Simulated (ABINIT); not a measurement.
**Single-point calculation, with input and output: Ti**

Ti (2 atoms in the cell), computed with Kohn-Sham DFT of a periodic cell, PBEsol, PseudoDojo NC SR PBEsol v0.4.1 standard, no spin polarisation (ABINIT 10.8.3).

The structure derives from an entry of the Crystallography Open Database.

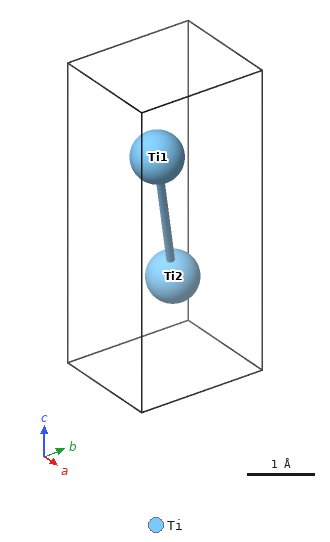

*The input geometry (ball-and-stick view of the cell of the calculation, seen slightly off an axis; atoms are numbered from 1 in the order of the input). An atom can appear more than once, as a periodic image.*

Near neighbours in the periodic cell (some may lie outside the picture): Ti has 12 Ti at 2.89 to 2.95 Å.

## The input
```
# Pseudopotentials
pp_dirpath "./"
pseudos "Ti.upf"

# Structure
acell 2.95 2.95 4.68 Angstrom
rprim
     1.0000000000     0.0000000000     0.0000000000
    -0.5000000000     0.8660254038     0.0000000000
     0.0000000000     0.0000000000     1.0000000000
ntypat 1
znucl 22
natom 2
typat 1 1
xred
     0.6666666667     0.3333333333     0.7500000000
     0.3333333333     0.6666666667     0.2500000000

# Plane-wave basis
ecut 42.0

# k points
kptopt 1
ngkpt 10 10 6
nshiftk 1
shiftk 0.0 0.0 0.0

# Exchange and correlation
ixc -116133

# Bands and occupations
nband 16
occopt 3
tsmear 0.05 eV

# SCF cycle
nstep 100
tolvrs 1.0e-10

# Output
iomode 3
prtwf 0
prteig 0
prtebands 0
prtden 1
prtvha 1
prtvclmb 1
prtpot 1
prtelf 1
```

Hardware: 1 thread of AMD EPYC 7571, 64 GiB of memory available, shared host.

Run as:
```bash
abinit run.abi > log 2>&1
```

## The program's output
```
.Version 10.8.3 of ABINIT
 Symmetries : space group P6_3/m m c (#194); Bravais hP (primitive hexag.)
================================================================================
 Values of the parameters that define the memory need of the present run
     intxc =       0    ionmov =       0      iscf =       7    lmnmax =       6
     lnmax =       6     mgfft =      54  mpssoang =       3    mqgrid =    3001
     natom =       2  nloc_mem =       1    nspden =       1   nspinor =       1
    nsppol =       1      nsym =      24    n1xccc =    2501    ntypat =       1
    occopt =       3   xclevel =       2
       mpw =        3114          nfft =       69984          nkpt =          56
================================================================================
================================================================================

--------------------------------------------------------------------------------
------------- Echo of variables that govern the present computation ------------
--------------------------------------------------------------------------------
 -outvars: echo values of preprocessed input variables --------
            acell      5.5746920714E+00  5.5746920714E+00  8.8439182692E+00 Bohr
              amu      4.78800000E+01
             ecut      4.20000000E+01 Hartree
                       outvar_i_n : Printing only first  50 k-points.
              ixc     -116133
                       outvar_i_n : Printing only first  50 k-points.
         kptrlatt       10    0    0      0   10    0      0    0    6
          kptrlen      5.30635096E+01
            natom           2
            nband          16
            ngfft          36      36      54
             nkpt          56
            nstep         100
             nsym          24
           ntypat           1
                       prtocc : prtvol=0, do not print more k-points.
           occopt           3
        prtebands           0
           prteig           0
           prtelf           1
           prtpot           1
         prtvclmb           1
           prtvha           1
            prtwf           0
            rprim      1.0000000000E+00  0.0000000000E+00  0.0000000000E+00
                      -5.0000000000E-01  8.6602540380E-01  0.0000000000E+00
                       0.0000000000E+00  0.0000000000E+00  1.0000000000E+00
          spgroup         194
           tolvrs      1.00000000E-10
           tsmear      1.83746611E-03 Hartree
            typat      1  1
                       outvars : Printing only first  50 k-points.
           xangst      1.4750000000E+00  8.5159164707E-01  3.5100000000E+00
                       9.5680578601E-18  1.7031832941E+00  1.1700000000E+00
            xcart      2.7873460357E+00  1.6092749841E+00  6.6329387019E+00
                       1.8081008912E-17  3.2185499681E+00  2.2109795673E+00
             xred      6.6666666667E-01  3.3333333333E-01  7.5000000000E-01
                       3.3333333333E-01  6.6666666667E-01  2.5000000000E-01
            znucl       22.00000

================================================================================

 chkinp: Checking input parameters for consistency.

================================================================================
== DATASET  1 ==================================================================

--- !DatasetInfo
iteration_state: {dtset: 1, }
dimensions: {natom: 2, nkpt: 56, mband: 16, nsppol: 1, nspinor: 1, nspden: 1, mpw: 3114, }
cutoff_energies: {ecut:  42.0, pawecutdg:  -1.0, }
electrons: {nelect:   2.40000000E+01, charge:   0.00000000E+00, occopt:   3.00000000E+00, tsmear:   1.83746611E-03, }
meta: {optdriver: 0, ionmov: 0, optcell: 0, iscf: 7, paral_kgb: 0, }
...

 Real(R)+Recip(G) space primitive vectors, cartesian coordinates (Bohr,Bohr^-1):
 R(1)=  5.5746921  0.0000000  0.0000000  G(1)=  0.1793821  0.1035663  0.0000000
 R(2)= -2.7873460  4.8278250  0.0000000  G(2)=  0.0000000  0.2071326  0.0000000
 R(3)=  0.0000000  0.0000000  8.8439183  G(3)=  0.0000000  0.0000000  0.1130721
 Unit cell volume ucvol=  2.3802201E+02 bohr^3
 Angles (23,13,12)=  9.00000000E+01  9.00000000E+01  1.20000000E+02 degrees

 getcut: wavevector=  0.0000  0.0000  0.0000  ngfft=  36  36  54
         ecut(hartree)=     42.000   => boxcut(ratio)=   2.09295

--- Pseudopotential description ------------------------------------------------
- pspini: atom type   1  psp file is ./Ti.upf
12 -116133 2 -1 1586                          pspcod,pspxc,lmax,lloc,mmax
     nproj     2     2     2

   7.08921687E+02                                ecore*ucvol(ha*bohr**3)
--------------------------------------------------------------------------------

================================================================================

--- !BeginCycle
iteration_state: {dtset: 1, }
solver: {iscf: 7, nstep: 100, nline: 4, wfoptalg: 0, }
tolerances: {tolvrs: 1.00E-10, }
...

     iter   Etot(hartree)      deltaE(h)  residm     vres2
 ETOT  1  -118.46439351126    -1.185E+02 1.939E-01 1.360E+02
 ETOT  2  -118.57337630662    -1.090E-01 6.318E-02 1.162E+02
 ETOT  3  -118.59989023505    -2.651E-02 1.580E-02 7.825E-01
 ETOT  4  -118.60048618243    -5.959E-04 5.684E-03 1.195E-01
 ETOT  5  -118.60059571325    -1.095E-04 7.433E-03 8.242E-03
 ETOT  6  -118.60062015264    -2.444E-05 2.555E-03 4.034E-04
 ETOT  7  -118.60062708796    -6.935E-06 2.434E-03 1.680E-03
 ETOT  8  -118.60063027140    -3.183E-06 1.744E-03 1.360E-04
 ETOT  9  -118.60063131871    -1.047E-06 1.528E-03 3.183E-04
 ETOT 10  -118.60063188845    -5.697E-07 1.575E-03 9.911E-06
 ETOT 11  -118.60063210267    -2.142E-07 1.053E-03 3.196E-05
 ETOT 12  -118.60063221121    -1.085E-07 1.679E-03 1.244E-05
 ETOT 13  -118.60063225764    -4.643E-08 8.743E-04 1.368E-05
 ETOT 14  -118.60063228220    -2.456E-08 1.323E-03 5.270E-06
 ETOT 15  -118.60063229138    -9.187E-09 5.710E-04 1.015E-05
 ETOT 16  -118.60063229691    -5.522E-09 8.311E-04 8.673E-06
 ETOT 17  -118.60063229886    -1.950E-09 3.195E-04 9.998E-06
 ETOT 18  -118.60063230056    -1.709E-09 4.554E-04 7.770E-06
 ETOT 19  -118.60063230254    -1.972E-09 2.038E-04 1.248E-06
 ETOT 20  -118.60063230299    -4.537E-10 2.502E-04 3.786E-07
 ETOT 21  -118.60063230320    -2.150E-10 1.901E-04 7.353E-09
 ETOT 22  -118.60063230326    -5.839E-11 2.166E-04 7.083E-09
 ETOT 23  -118.60063230329    -3.058E-11 1.716E-04 8.919E-11

 At SCF step   23       vres2   =  8.92E-11 < tolvrs=  1.00E-10 =>converged.

 Compute ELF
--------------------------------------------------------------------------------

 Compute kinetic energy density

 Compute gradient of the electron density
 Electron Localization Function (ELF) [min:0;max:1]
)     Maximum=    8.5493E-01  at reduced coord.    0.6667    0.3333    0.8519
)     Minimum=    5.6099E-04  at reduced coord.    0.3333    0.6667    0.2407
   Integrated=    8.4421E+01

--------------------------------------------------------------------------------
 End of ELF section

 Cartesian components of stress tensor (hartree/bohr^3)
  sigma(1 1)=  1.86237226E-04  sigma(3 2)=  0.00000000E+00
  sigma(2 2)=  1.86237226E-04  sigma(3 1)=  0.00000000E+00
  sigma(3 3)=  2.03618434E-04  sigma(2 1)=  0.00000000E+00

--- !ResultsGS
iteration_state: {dtset: 1, }
comment   : Summary of ground state results
lattice_vectors:
- [  5.5746921,   0.0000000,   0.0000000, ]
- [ -2.7873460,   4.8278250,   0.0000000, ]
- [  0.0000000,   0.0000000,   8.8439183, ]
lattice_lengths: [   5.57469,    5.57469,    8.84392, ]
lattice_angles: [ 90.000,  90.000, 120.000, ] # degrees, (23, 13, 12)
lattice_volume:   2.3802201E+02
convergence: {deltae: -3.058E-11, res2:  8.919E-11, residm:  1.716E-04, diffor: null, }
etotal    :  -1.18600632E+02
entropy   :   0.00000000E+00
fermie    :   3.54906716E-01
cartesian_stress_tensor: # hartree/bohr^3
- [  1.86237226E-04,   0.00000000E+00,   0.00000000E+00, ]
- [  0.00000000E+00,   1.86237226E-04,   0.00000000E+00, ]
- [  0.00000000E+00,   0.00000000E+00,   2.03618434E-04, ]
pressure_GPa:  -5.6497E+00
xred      :
- [  6.6667E-01,   3.3333E-01,   7.5000E-01, Ti]
- [  3.3333E-01,   6.6667E-01,   2.5000E-01, Ti]
cartesian_forces: # hartree/bohr
- [ -7.24518553E-29,  -9.76035624E-29,  -0.00000000E+00, ]
- [  7.24518553E-29,   9.76035624E-29,  -0.00000000E+00, ]
force_length_stats: {min:   1.21555447E-28, max:   1.21555447E-28, mean:   1.21555447E-28, }
...

 Integrated electronic density in atomic spheres:
 ------------------------------------------------
 Atom  Sphere_radius  Integrated_density
    1        2.00000          9.49067917
    2        2.00000          9.49067917
================================================================================

 ----iterations are completed or convergence reached----

 Mean square residual over all n,k,spin=   14.565E-07; max=  17.158E-05
 reduced coordinates (array xred) for    2 atoms
       0.666666666667      0.333333333333      0.750000000000
       0.333333333333      0.666666666667      0.250000000000
 rms dE/dt=  2.9084E-28; max dE/dt=  5.3853E-28; dE/dt below (all hartree)
    1       0.000000000000      0.000000000000      0.000000000000
    2      -0.000000000000     -0.000000000000      0.000000000000

 cartesian coordinates (angstrom) at end:
    1      1.47500000000000     0.85159164707000     3.51000000000000
    2      0.00000000000000     1.70318329414000     1.17000000000000

 cartesian forces (hartree/bohr) at end:
    1     -0.00000000000000    -0.00000000000000    -0.00000000000000
    2      0.00000000000000     0.00000000000000    -0.00000000000000
 frms,max,avg= 7.0180070E-29 9.7603562E-29   0.000E+00  0.000E+00  0.000E+00 h/b

 cartesian forces (eV/Angstrom) at end:
    1     -0.00000000000000    -0.00000000000000    -0.00000000000000
    2      0.00000000000000     0.00000000000000    -0.00000000000000
 frms,max,avg= 3.6088043E-27 5.0189770E-27   0.000E+00  0.000E+00  0.000E+00 e/A
 length scales=  5.574692071428  5.574692071428  8.843918269248 bohr
              =  2.950000000000  2.950000000000  4.680000000000 angstroms
 Fermi (or HOMO) energy (hartree) =   0.35491   Average Vxc (hartree)=  -0.42843
 Eigenvalues (hartree) for nkpt=  56  k points:
 kpt#   1, nband= 16, wtk=  0.00167, kpt=  0.0000  0.0000  0.0000 (reduced coord)
  -1.72570   -1.72086   -0.86929   -0.84633   -0.84633   -0.84411   -0.84275   -0.84275
   0.12873    0.25760    0.38140    0.38371    0.38372    0.38759    0.40169    0.40273
      occupation numbers for kpt#   1
   2.00000    2.00000    2.00000    2.00000    2.00000    2.00000    2.00000    2.00000
   2.00000    2.00000    0.00000    0.00000    0.00000    0.00000    0.00000    0.00000
 prteigrs : prtvol=0 or 1, do not print more k-points.

--- !EnergyTerms
iteration_state     : {dtset: 1, }
comment             : Components of total free energy in Hartree
kinetic             :  4.68410384615104E+01
hartree             :  2.43435243739297E+01
xc                  : -1.72518101905335E+01
Ewald energy        : -8.45410389378575E+01
psp_core            :  2.97838711120775E+00
local_psp           : -9.19005100291507E+01
non_local_psp       :  9.30505047512491E-01
internal            : -1.18599904163381E+02
'-kT*entropy'       : -7.28139912037218E-04
total_energy        : -1.18600632303293E+02
total_energy_eV     : -3.22728761462249E+03
band_energy         : -1.47811276274559E+01
...

 Cartesian components of stress tensor (hartree/bohr^3)
  sigma(1 1)=  1.86237226E-04  sigma(3 2)=  0.00000000E+00
  sigma(2 2)=  1.86237226E-04  sigma(3 1)=  0.00000000E+00
  sigma(3 3)=  2.03618434E-04  sigma(2 1)=  0.00000000E+00

-Cartesian components of stress tensor (GPa)         [Pressure= -5.6497E+00 GPa]
- sigma(1 1)=  5.47928836E+00  sigma(3 2)=  0.00000000E+00
- sigma(2 2)=  5.47928835E+00  sigma(3 1)=  0.00000000E+00
- sigma(3 3)=  5.99066115E+00  sigma(2 1)=  0.00000000E+00

== END DATASET(S) ==============================================================
================================================================================

 -outvars: echo values of variables after computation  --------
            acell      5.5746920714E+00  5.5746920714E+00  8.8439182692E+00 Bohr
           etotal     -1.1860063230E+02
            fcart     -7.2451855331E-29 -9.7603562415E-29 -0.0000000000E+00
                       7.2451855331E-29  9.7603562415E-29 -0.0000000000E+00
            rprim      1.0000000000E+00  0.0000000000E+00  0.0000000000E+00
                      -5.0000000000E-01  8.6602540380E-01  0.0000000000E+00
                       0.0000000000E+00  0.0000000000E+00  1.0000000000E+00
           strten      1.8623722596E-04  1.8623722550E-04  2.0361843391E-04
                       0.0000000000E+00  0.0000000000E+00  0.0000000000E+00
           xangst      1.4750000000E+00  8.5159164707E-01  3.5100000000E+00
                       9.5680578601E-18  1.7031832941E+00  1.1700000000E+00
             xred      6.6666666667E-01  3.3333333333E-01  7.5000000000E-01
                       3.3333333333E-01  6.6666666667E-01  2.5000000000E-01
 Calculation completed.
```

## Results in brief

- outcome: converged
- space group (tolerance 0.01 Å): P6₃/mmc (194)
- electrons treated: 24
- free energy: −3227.2876 eV
- Fermi energy: 9.658 eV
- gap on the k-point mesh: none (metallic)
- pressure: −5.65 GPa
- largest force (length of the vector): under 0.001 eV/Å
- wall time: 6.1 min
- peak memory: 0.11 GiB

## Remarks

The cell is under a tension of 5.6 GPa at this level, so it is not at its volume of zero pressure.
